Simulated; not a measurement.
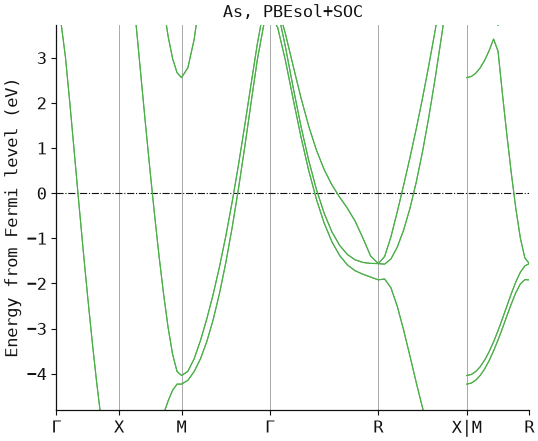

Band structure. Energies are counted from the Fermi level.

> Which Bravais lattice do the labels of the path belong to?

A simple cubic lattice: the path Γ–X–M–Γ–R–X|M–R runs through the special points of its Brillouin zone.

System: simple cubic As, space group Pm-3m, 1 atom in the cell.

```xyz
1
Lattice="2.7037 0.0000 0.0000 0.0000 2.7037 0.0000 0.0000 0.0000 2.7037" Properties=species:S:1:pos:R:3 pbc="T T T"
As    1.3518    1.3518    1.3518
```

PBEsol, built-in PAW, spin-orbit coupling, no magnetisation, 7×7×7 k mesh, 420 eV cutoff, Fermi-Dirac smearing of 0.05 eV.

> Does this material conduct, going by its bands?

A metal: 6 spinor bands cross the Fermi level along this path (the two partners of a degenerate pair count as two).

> On which lines of the path do bands cross the Fermi level?

Bands cross the Fermi level on every line of the path.

The PAW data sets were made with another functional. The k mesh is thin for a metal, so its Fermi level is uncertain. This isn't the form of As at room conditions, which is rhombohedral.

The PBEsol band structure with spin-orbit coupling behind this took 4.8 s of wall time on 2 threads of Arm Neoverse V1, with a peak memory of 0.31 GiB. The command was `dft run input.yaml --threads 2 --pin off --max-ram 5632MiB --backend cpu --events-out ev --progress --plain --runs-dir out`. The host was shared with other jobs. The program was a development build.
